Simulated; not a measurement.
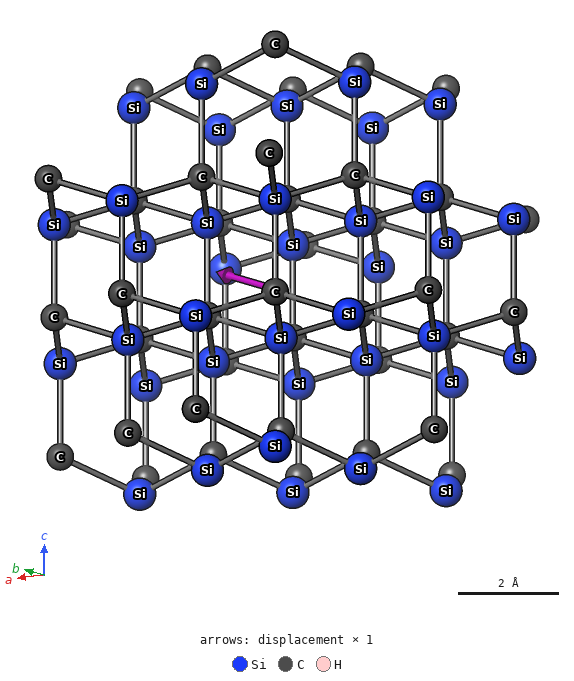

A relaxation of a defect cell of composition Si16HC16. The starting structure is drawn; purple arrows show the displacements, at their true length.

The picture is a ball-and-stick view of the atoms within 5.8 Å of the atom that moves most (axes of the conventional cell (2 times the calculation's cell) (origin shifted)), seen from a free direction. Lengths and directions refer to the drawn axes.

Case: H interstitial, charge +0, atoms relaxed at the host's cell.

Computed with an electronic-structure code, DFT PBE, scalar-relativistic, plane waves, PAW. Set-up: plane-wave cutoff 420 eV; k-point mesh 2 × 2 × 2; occupations gaussian; smearing width 0.01 eV; collinear spin; atoms relaxed in a fixed cell; force threshold 0.025 eV/Å; at most 45 steps.

Question: Which element moves most?

Answer: Hydrogen: up to 1.60 Å, against 0.07 Å for carbon.

Question: Describe the change and its energy.

Answer: The largest move is that of the H atom, 1.60 Å along [3 0 1]. Largest moves by element: H 1.60 Å, C 0.07 Å, Si 0.05 Å. The cell stays as it was. Near-neighbour distances that change, for instance: H–Si 3.562 → 1.904 Å, H–Si 2.046 → 1.847 Å, C–Si 1.905 → 1.919 Å, C–Si 1.896 → 1.883 Å. Over 13 accepted moves (14 points after the start) the energy falls by 0.912 eV per cell of the calculation. Largest force component: 0.67 eV/Å at the start, 0.0035 eV/Å at the end. The line search rejected the trial step at point 13 of the run, counted from 0. The forces were under the threshold at step 12 (counted from 0), but the run went on from there. The program noted that the starting moments weren't kept.

Limits of the set-up: the k-point mesh may be coarse for a cell with partly filled bands; the periodic images lie only 6.2 Å apart, so the values are limited by the cell's size.

Cost: the PBE relaxation behind this (33 atoms in its input) needed 1.9 min of wall time on 4 threads of Arm Neoverse V2, with a peak memory of 1.3 GiB. Launch command: `dft run input.yaml --threads 4 --pin off --max-ram 10240MiB --backend cpu --events-out ev --progress --plain --runs-dir out`. The machine was shared, so the time is rough. The program was a development build.
